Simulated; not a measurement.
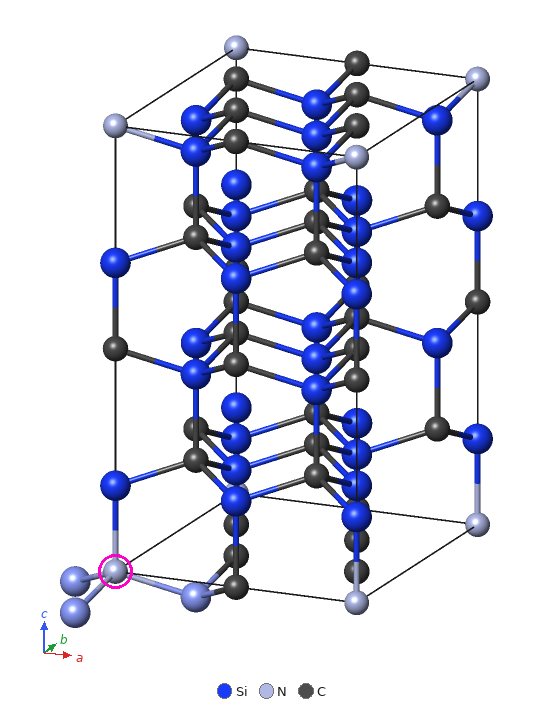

Ball-and-stick drawing of the structure, looking slightly off an axis. The wireframe shows the cell (the run's own, in a reduced setting). The neighbours of the ringed atom that lie outside the box are added in fainter colours.

Connected in the drawing: C–Si up to 2.17 Å, N–Si up to 2.11 Å (cut-off distances).

The composition is Si$_{24}$C$_{23}$N.

### How many neighbours does C have, and of what kind?

Four Si in a tetrahedral arrangement.

### Describe the circled atom and its bonds.

It is the only nitrogen atom in the cell, bonded to four Si in a tetrahedral arrangement.

### In how many dimensions do the bonds extend?

The bonds build a three-dimensional framework.

The structure comes from a structure as deposited in the Crystallography Open Database, repeated into a supercell with a point defect put in. Earlier steps of the study may have refined or changed the cell and positions. The program was used for an electronic-structure calculation on it.

At this level of theory the cell isn't at rest (force components up to 1.2 eV/Å), so its distances can differ from those at equilibrium, the more so the softer the solid.

Time and hardware: a run of the calculation behind this (48 atoms in its input) took 3.2 min of wall time on 4 threads of Arm Neoverse N1, with a peak memory of 2.6 GiB. Command: `dft run input.yaml --threads 4 --pin off --max-ram 8192MiB --backend cpu --events-out ev --progress --plain --runs-dir out`. The host was shared, and the program was a development build.
